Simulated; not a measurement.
System: MgO2, space group R-3m (No. 166), 3 atoms in the primitive cell. The cell is scaled at fixed shape and fractional positions. At 10.39 Å³/atom, a = 3.210 Å, c = 10.482 Å (hexagonal axes). Method: LDA, built-in PAW, no spin polarisation, no spin-orbit coupling, 8×8×8 k mesh, 420 eV cutoff, Fermi-Dirac smearing of 0.05 eV.

At 10.39 Å³/atom the lowest conduction levels at the points plotted lie 2.19 eV (Z), 3.40 eV (F), 4.04 eV (L) and 4.36 eV (Γ) above the valence top at Z.

How does each level move from 9.77 Å³/atom to 11.01 Å³/atom?

Answer. Z falls by 0.73 eV, F falls by 0.66 eV, L falls by 0.61 eV and Γ falls by 0.44 eV. Straight lines against ln V have slopes of −6.1 eV at Z, −5.5 eV at F, −5.1 eV at L and −3.6 eV at Γ. The lowest is the one at Z, over the whole range, so among these points the gap stays direct.

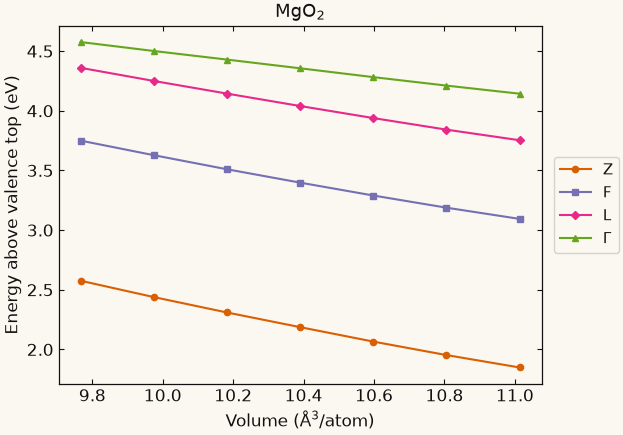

Lowest conduction level at each named k point, counted from the valence-band top at Z. In reduced coordinates of the cell that was run, Z is (0.5, 0.5, 0.5), F is (0.5, 0.5, 0) and L is (0.5, 0, 0).

| volume | Z (eV) | F (eV) | L (eV) | Γ (eV) |
| --- | --- | --- | --- | --- |
| 9.77 Å³/atom | 2.58 | 3.75 | 4.36 | 4.58 |
| 9.97 Å³/atom | 2.44 | 3.63 | 4.25 | 4.50 |
| 10.18 Å³/atom | 2.31 | 3.51 | 4.14 | 4.43 |
| 10.39 Å³/atom | 2.19 | 3.40 | 4.04 | 4.36 |
| 10.60 Å³/atom | 2.07 | 3.29 | 3.94 | 4.28 |
| 10.81 Å³/atom | 1.95 | 3.19 | 3.84 | 4.21 |
| 11.01 Å³/atom | 1.85 | 3.09 | 3.75 | 4.14 |

The PAW data sets were made with another functional. LDA, GGA and most meta-GGA functionals understate gaps. The cell comes from a database of computed structures, and whether it is the stable form of this composition wasn't checked.

Timing: 7 timed runs behind this (LDA single point; inputs of 3 atoms) needed 1.2 to 1.9 s of wall time each (median 1.4 s), on one thread of Intel Xeon at 2.3 GHz. Launch command: `dft run input.yaml --threads 1 --pin off --max-ram 3584MiB --backend cpu --events-out ev --progress --plain --runs-dir out`. The hosts were shared with other jobs. The program was a development build.
